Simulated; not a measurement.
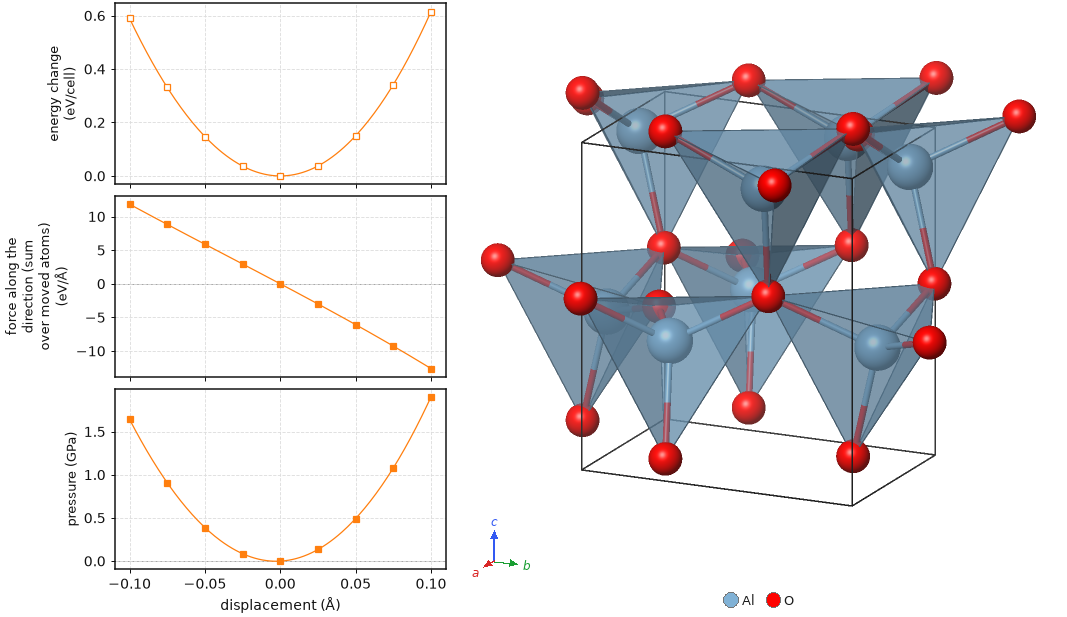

Method: all atoms of one element of a crystal moved along a line, all else fixed, by plane-wave density functional theory with PAW datasets, free energies less that of the undisturbed cell, pressure positive in compression; scalar-relativistic. Level: r2SCAN, no spin polarisation.

| setting | value |
| --- | --- |
| wave cutoff | 500 eV |
| k mesh | 6×6×6 |
| occupations | Gaussian |
| smearing width | 0.05 eV |
| k shift | (0, 0, 0) (mesh steps) |
| start | relaxed |
| moved element | O |
| direction | (−0.9669, −0.1917, −0.1684) (Cartesian unit vector) |

The given structure:
```
CELL_PARAMETERS angstrom
4.83438 -2.75548 0.00000
4.83438 2.75548 0.00000
0.00000 0.00000 4.92964
ATOMIC_POSITIONS crystal
Al 0.99255 0.67128 0.93173
Al 0.32872 0.00745 0.93173
Al 0.67128 0.99255 0.43173
Al 0.00745 0.32872 0.43173
O 0.78090 0.21910 0.48913
O 0.89874 0.65906 0.58758
O 0.34094 0.10126 0.58758
O 0.65906 0.89874 0.08758
O 0.10126 0.34094 0.08758
O 0.21910 0.78090 0.98913
```

Energy change, force along the direction (sum over moved atoms) and pressure against displacement for Al₂O₃, space group Cmc2_1 (No. 36). The cell is drawn beside the plot.

The energy rises on both sides of the starting structure, which is therefore the lowest of these points. The energy change is 0.5893 eV/cell at displacement −0.100 Å and 0.6151 eV/cell at 0.100 Å; the lowest computed point is at displacement 0.000 Å (0.0000 eV/cell). The force along the direction (sum over moved atoms) falls from 11.8 eV/Å at displacement −0.100 Å to −12.6 eV/Å at 0.100 Å, and changes sign near 0.000 Å. The pressure goes from 1.642 GPa at displacement −0.100 Å to 1.903 GPa at 0.100 Å, not monotonically, with a low of −0.001 GPa at 0.000 Å. The harmonic force constant k (E = k x²/2 near the start) is 119 eV/Å².

Cost: 9 of the runs behind this (r2SCAN single point; inputs of 10 atoms) took 22 to 63 s of wall time each (median 48 s), on 2 threads of Arm Neoverse V1. Launch command: `dft run input.yaml --threads 2 --pin off --max-ram 5120MiB --backend cpu --events-out ev --progress --plain --runs-dir out`. The hosts were shared, and the program was a development build.
